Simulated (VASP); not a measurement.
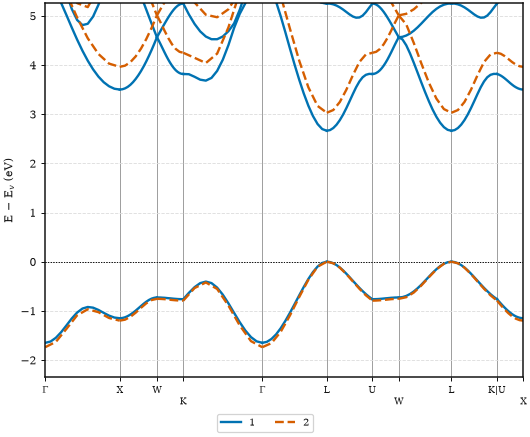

Band structures of rocksalt CsH, space group Fm-3m, 2 atoms in the primitive cell (cubic a = 6.376 Å), by two methods on the same cell. Each is counted from its own valence-band top.

**Which curve is which? The methods: r2SCAN, HSE03.**

1 is r2SCAN; 2 is HSE03. r2SCAN gives a gap of 2.66 eV along the path and HSE03 gives a gap of 3.03 eV along the path.

Settings. r2SCAN: VASP PAW PBE potentials, release 64 (Cs_sv, H), no spin polarisation, no spin-orbit coupling, 8×8×8 k mesh, 520 eV cutoff, Gaussian smearing of 0.02 eV (VASP 6.6.1). HSE03: VASP PAW PBE potentials, release 64 (Cs_sv, H), no spin polarisation, no spin-orbit coupling, 6×6×6 k mesh, 520 eV cutoff, Gaussian smearing of 0.02 eV (VASP).

The PAW data sets were made with another functional. Spin-orbit coupling is left out, which matters for Cs. LDA, GGA and most meta-GGA functionals understate gaps.

Timing: of two timed runs behind this (inputs of 2 atoms), the shorter took 5.1 min of wall time and the longer 6 min, on 1 to 4 MPI ranks of Intel Xeon 6975P-C (Granite Rapids) or Intel Xeon Platinum 8175M (Skylake/Cascade Lake). The hosts were shared with other jobs.
